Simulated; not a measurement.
## What a change does: single-point calculation on GaP

System: GaP (P6₃mc, 4 atoms in the cell).
Method of run A: DFT PBEsol, scalar-relativistic, plane waves, PAW, no spin polarisation.

The structure derives from a Materials Project entry. Text and figures count atoms from 1; the logs count them from 0 in places.

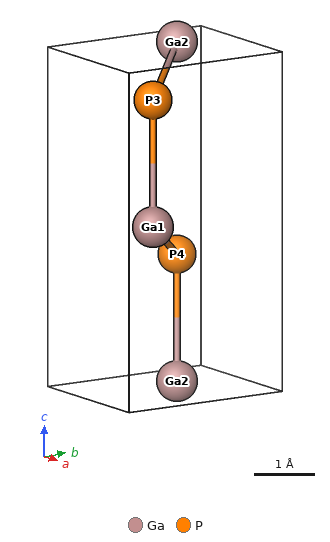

Fig. 1: The input geometry (ball-and-stick view of the cell of the calculation, seen slightly off an axis; atoms are numbered from 1 in the order of the input). Near neighbours in the crystal (not all of them lie inside the picture): Ga has 4 P at 2.15 to 2.43 Å; P has 4 Ga at 2.15 to 2.43 Å.

**Input, run A**
```yaml
crystal:
  lattice:
    - [4.0149164268, 0.0, 0.0]
    - [-2.0074582133, 3.4770196197, 0.0]
    - [0.0, 0.0, 5.7581931392]
  atoms:
    - { symbol: Ga, position: [0.6666666667, 0.3333333333, 0.5000601198] }
    - { symbol: Ga, position: [0.3333333333, 0.6666666667, 6.01198e-05] }
    - { symbol: P, position: [0.6666666667, 0.3333333333, 0.8739398802] }
    - { symbol: P, position: [0.3333333333, 0.6666666667, 0.3739398802] }
basis:
  ecutwfc: 420
kpoints:
  mp_grid: { grid: [9, 9, 4] }
hamiltonian:
  xc: pbesol
scf:
  occupations: { method: gaussian, width: 0.05 }
output:
  forces: true
  stress: true
  eigenvalues: true
```

Launched with:
```bash
dft run input.yaml --threads 1 --pin off --max-ram 2048MiB --backend cpu --events-out ev --progress --plain --runs-dir out
```

Hardware: 1 thread of Intel Xeon (Granite Rapids), 32 GiB of memory available, shared host.

**Output, shortened to warnings, some set-up lines, iterations and results (run A)**
```
Basis set: ecut = 420 eV, 1555 PW (Γ), exchange–correlation on 54×54×80 points (8 copies of the dense FFT grid, shifted against one another)
Symmetry: 12 space group operations
k-points: 36 of 324 (time reversal used)
Initial density: superposition of atomic densities (neutral atoms: chi_scale 0, normalization atom), corrected by the library's trained network
[...]
SCF iter   1: F=—  HF=-8967.367960 eV  |F-HF|=—  |Δ(HF+E_count)|=         —  Δρ=3.90e-3  dr2=1.50e-2  ethr=1.77e-3  ⟨swp⟩=6.2  Hψ=3877  notcnv=0
SCF iter   2: F=—  HF=-8967.363945 eV  |F-HF|=—  |Δ(HF+E_count)|=   4.01e-3  Δρ=1.52e-3  dr2=2.71e-3  ethr=4.17e-5  ⟨swp⟩=3.0  Hψ=1925  notcnv=0
SCF iter   3: F=—  HF=-8967.363415 eV  |F-HF|=—  |Δ(HF+E_count)|=   5.30e-4  Δρ=4.46e-4  dr2=1.82e-4  ethr=7.52e-6  ⟨swp⟩=2.0  Hψ=1076  notcnv=0
SCF iter   4: F=—  HF=-8967.363368 eV  |F-HF|=—  |Δ(HF+E_count)|=   4.66e-5  Δρ=2.03e-4  dr2=5.05e-5  ethr=5.06e-7  ⟨swp⟩=2.0  Hψ=1422  notcnv=0
SCF iter   5: F=—  HF=-8967.363391 eV  |F-HF|=—  |Δ(HF+E_count)|=   2.32e-5  Δρ=5.36e-5  dr2=3.90e-6  ethr=1.40e-7  ⟨swp⟩=3.0  Hψ=1490  notcnv=0
SCF iter   6: F=—  HF=-8967.363395 eV  |F-HF|=—  |Δ(HF+E_count)|=   3.60e-6  Δρ=1.34e-5  dr2=1.78e-7  ethr=1.08e-8  ⟨swp⟩=2.9  Hψ=1453  notcnv=0
SCF iter   7: F=-8967.363395 eV  HF=-8967.363395 eV  |F-HF|=1.09e-8  |Δ(HF+E_count)|=   3.80e-7  Δρ=2.27e-6  dr2=4.10e-9  ethr=2.78e-10  ⟨swp⟩=6.7  Hψ=3389  notcnv=0
SCF 1 converged in 7 iterations: F = -8967.363395 eV  dr2 = 4.10e-9
SCF converged after 7 iterations
Free energy (F): -8967.363395 eV
Harris-Foulkes:  -8967.363395 eV  (|F-HF|=1.09e-8)
Internal energy: -8967.363175 eV  (E = F + TS)
E sigma→0 (E₀):  -8967.363285 eV
Entropy (-TS):   -0.000220 eV (-0.055 meV/atom)
Fermi energy:    7.172787 eV
--- Per-component energies (eV) ---
  E_band       = -119.192219
  E_kinetic    = 374.065472
  E_local      = -4425.173525  (includes V_loc(G=0)·N_el)
  E_nonlocal   = 920.450905
  E_hartree    = 2043.606218
  E_xc         = -260.101790
  E_vxc        = -238.944815  (∫ρ·V_xc dr)
  E_paw        = -5006.828230  (= ΣΔE_a)
  E_vpaw       = -836.802381  (= ΣTr[D̂ρ^β])
  E_aug_tail   = -0.000227  (compensation charges beyond the density's cutoff)
  E_ewald      = -2615.200146
  E_core_change = 1.818148  (= ΣΔE_core)
  E_smearing   = -0.000220  (= −TS)
  E_closure    = 0.000000  (closes the sum)
  Σ components = -8967.363395   (vs F -8967.363395, Δ=0.00e0)
--- Forces (eV/Å), atoms counted from 1 ---
  atom   1  Ga    -0.00000000    -0.00000000    -1.99805386
  atom   2  Ga    -0.00000000     0.00000000    -1.99805386
  atom   3  P      0.00000000    -0.00000000     1.99805126
  atom   4  P      0.00000000     0.00000000     1.99805126
  max |Σ_I F_I| component: 5.21e-6 eV/Å
--- Stress (GPa, compression-positive) ---
       -7.618253      -0.000000       0.000000
       -0.000000      -7.618253       0.000000
        0.000000       0.000000      25.088084
  P = ⅓ Tr σ = 3.2839 GPa (32.839 kbar)
```

The input of run B differs as follows (lines with − go, lines with + come):
```diff
-  ecutwfc: 420
+  ecutwfc: "51.4 Ry"
+  n_extra_bands: 2
```

Predict how the results change.

The free energy of run B is 1.0 meV per atom lower, which comes mainly from the change of cutoff or grids; a solver setting shouldn't move a converged energy. More plane waves can only lower the energy of a fixed Hamiltonian, so the higher cutoff gives the lower value. The number of SCF iterations is the same. The plane waves at Γ go from 1555 to 3379. On the same kind of shared host run B took about 1.9 times as long.

**Output, shortened to warnings, some set-up lines, iterations and results (run B)**
```
Basis set: ecut = 699.3326265218916 eV, 3379 PW (Γ), exchange–correlation on 72×72×100 points (8 copies of the dense FFT grid, shifted against one another)
Symmetry: 12 space group operations
k-points: 36 of 324 (time reversal used)
Initial density: superposition of atomic densities (neutral atoms: chi_scale 0, normalization atom), corrected by the library's trained network
[...]
SCF iter   1: F=—  HF=-8967.372765 eV  |F-HF|=—  |Δ(HF+E_count)|=         —  Δρ=3.81e-3  dr2=1.50e-2  ethr=1.77e-3  ⟨swp⟩=6.1  Hψ=3682  notcnv=0
SCF iter   2: F=—  HF=-8967.368046 eV  |F-HF|=—  |Δ(HF+E_count)|=   4.72e-3  Δρ=1.50e-3  dr2=2.80e-3  ethr=4.16e-5  ⟨swp⟩=2.6  Hψ=1580  notcnv=0
SCF iter   3: F=—  HF=-8967.367468 eV  |F-HF|=—  |Δ(HF+E_count)|=   5.78e-4  Δρ=3.93e-4  dr2=1.65e-4  ethr=7.77e-6  ⟨swp⟩=2.0  Hψ=1018  notcnv=0
SCF iter   4: F=—  HF=-8967.367430 eV  |F-HF|=—  |Δ(HF+E_count)|=   3.80e-5  Δρ=2.18e-4  dr2=5.56e-5  ethr=4.59e-7  ⟨swp⟩=2.1  Hψ=1337  notcnv=0
SCF iter   5: F=—  HF=-8967.367447 eV  |F-HF|=—  |Δ(HF+E_count)|=   1.67e-5  Δρ=5.71e-5  dr2=4.38e-6  ethr=1.55e-7  ⟨swp⟩=2.0  Hψ=1359  notcnv=0
SCF iter   6: F=—  HF=-8967.367452 eV  |F-HF|=—  |Δ(HF+E_count)|=   4.41e-6  Δρ=1.61e-5  dr2=2.61e-7  ethr=1.22e-8  ⟨swp⟩=2.0  Hψ=990  notcnv=0
SCF iter   7: F=-8967.367452 eV  HF=-8967.367452 eV  |F-HF|=9.14e-9  |Δ(HF+E_count)|=   5.31e-7  Δρ=3.79e-6  dr2=9.05e-9  ethr=2.78e-10  ⟨swp⟩=7.6  Hψ=4140  notcnv=0
SCF 1 converged in 7 iterations: F = -8967.367452 eV  dr2 = 9.05e-9
SCF converged after 7 iterations
Free energy (F): -8967.367452 eV
Harris-Foulkes:  -8967.367452 eV  (|F-HF|=9.14e-9)
Internal energy: -8967.367233 eV  (E = F + TS)
E sigma→0 (E₀):  -8967.367343 eV
Entropy (-TS):   -0.000219 eV (-0.055 meV/atom)
Fermi energy:    7.172335 eV
--- Per-component energies (eV) ---
  E_band       = -119.264452
  E_kinetic    = 373.970721
  E_local      = -4425.503088  (includes V_loc(G=0)·N_el)
  E_nonlocal   = 920.909469
  E_hartree    = 2043.917186
  E_xc         = -260.074920
  E_vxc        = -238.910868  (∫ρ·V_xc dr)
  E_paw        = -5007.204598  (= ΣΔE_a)
  E_vpaw       = -837.559701  (= ΣTr[D̂ρ^β])
  E_aug_tail   = -0.000005  (compensation charges beyond the density's cutoff)
  E_ewald      = -2615.200146
  E_core_change = 1.818148  (= ΣΔE_core)
  E_smearing   = -0.000219  (= −TS)
  E_closure    = -0.000000  (closes the sum)
  Σ components = -8967.367452   (vs F -8967.367452, Δ=0.00e0)
--- Forces (eV/Å), atoms counted from 1 ---
  atom   1  Ga    -0.00000000    -0.00000000    -1.99847857
  atom   2  Ga    -0.00000000     0.00000000    -1.99847857
  atom   3  P      0.00000000    -0.00000000     1.99847102
  atom   4  P      0.00000000     0.00000000     1.99847102
  max |Σ_I F_I| component: 1.51e-5 eV/Å
--- Stress (GPa, compression-positive) ---
       -7.621288      -0.000000       0.000000
       -0.000000      -7.621288       0.000000
        0.000000       0.000000      25.086326
  P = ⅓ Tr σ = 3.2812 GPa (32.812 kbar)
```

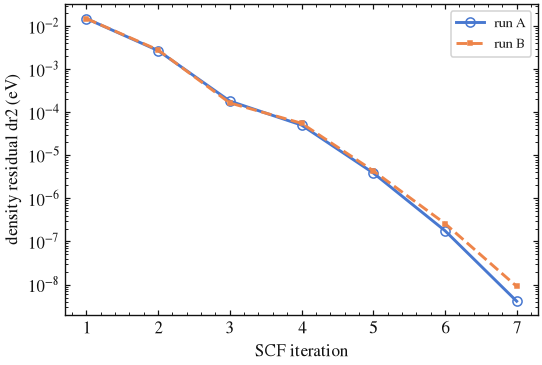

Fig. 2: Convergence of the two runs: density residual dr2 against the SCF iteration. Run A takes 7 iterations in all, and run B takes 7.

**The two runs side by side**

| quantity | run A | run B |
| --- | --- | --- |
| outcome | converged | converged |
| free energy per atom (eV) | −2241.8408 | −2241.8419 |
| pressure (GPa) | 3.28 | 3.28 |
| largest force (eV/Å) | 1.998 | 1.998 |
| SCF iterations | 7 | 7 |
| irreducible k-points | 36 | 36 |
| plane waves at Γ | 1555 | 3379 |
| wall time (shared host) | 2.9 s | 5.7 s |
